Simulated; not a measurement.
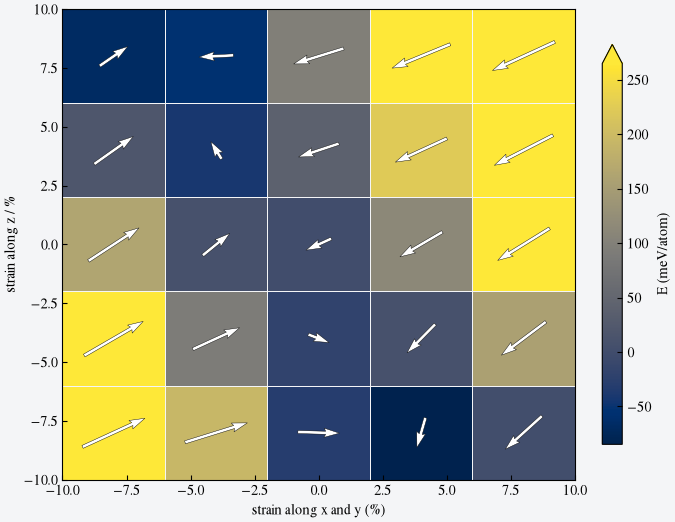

Energy landscape of Ta (Fm-3m, No. 225; 1 atom in the cell). 
- The cell is strained homogeneously, by one strain along x and y and another along z, with fractional coordinates fixed (x, y and z along the cube axes).
- The first coordinate is: strain along x and y; the second: strain along z.
- The grid has 5 × 5 points.
- Points are written as (first, second).
- Energies are in meV/atom, from the unstrained cell.
- The reference cell is the one listed in the database, not relaxed at this level.
- Theory: DFT PBEsol, scalar-relativistic, plane waves, PAW. Settings: cutoff 420 eV, k-mesh 20×20×20, gaussian smearing 0.15 eV, no spin polarisation.

The picture shows one coloured cell a grid point, arrows along the force (downhill), their lengths compressed, one colour for all values above the top of the scale. 

**Summarise what can be read from the map.**

The lowest grid point is at (4 %, −8 %), −85 meV/atom from the unstrained cell. It lies at the edge of the scanned range, so the true minimum may lie outside. The energy also falls towards the edge at (−8 %, 8 %) (17 meV/atom above the lowest), where a further well may lie outside the range. The highest grid point, (8 %, 8 %), lies 750 meV/atom above the lowest.
